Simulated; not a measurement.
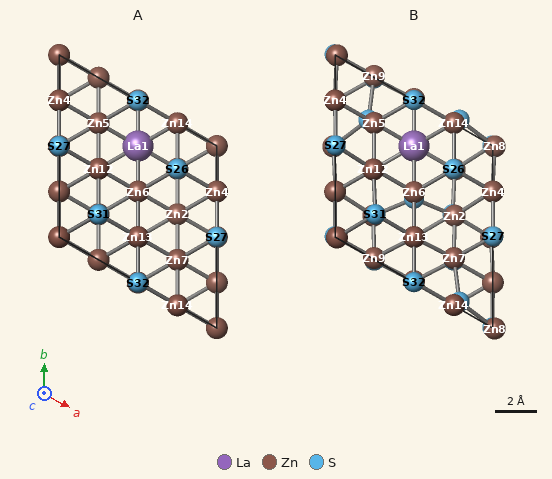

Two geometries of a defect cell of composition LaZn15S16, drawn at one scale. One is the start of a relaxation, the other its converged end. A ball-and-stick model of the cell of the calculation (origin shifted), seen along the c axis.

Method: DFT PBE, scalar-relativistic, plane waves, PAW. Settings: plane-wave cutoff 420 eV; k-point mesh 2 × 2 × 2; occupations gaussian; smearing width 0.02 eV; mesh shifted by (0.5, 0.5, 0.5); collinear spin; atoms relaxed in a fixed cell; force threshold 0.03 eV/Å; at most 40 steps.

> Which of the two is the end point?

Structure B is the relaxed one. The energy falls by 3.548 eV per cell of the calculation in 3 geometry steps. The largest force component goes from 3.2 to 0.014 eV/Å. The largest moves, 0.37 Å, are those of S atoms. Largest moves by element: S 0.37 Å, Zn 0.09 Å. La stays in place. The lattice vectors keep their values. Near-neighbour distances that change, for instance: La–S 2.357 → 2.722 Å, S–Zn 2.357 → 2.333 Å. Bond angles that change, for instance: S–Zn–S 109.5° → 100.5°, La–S–Zn 109.5° → 101.8°, Zn–S–Zn 109.5° → 116.0°. The run took 82 s on 8 threads of Arm Neoverse V1, with other jobs on the host, peak memory 2.4 GiB.
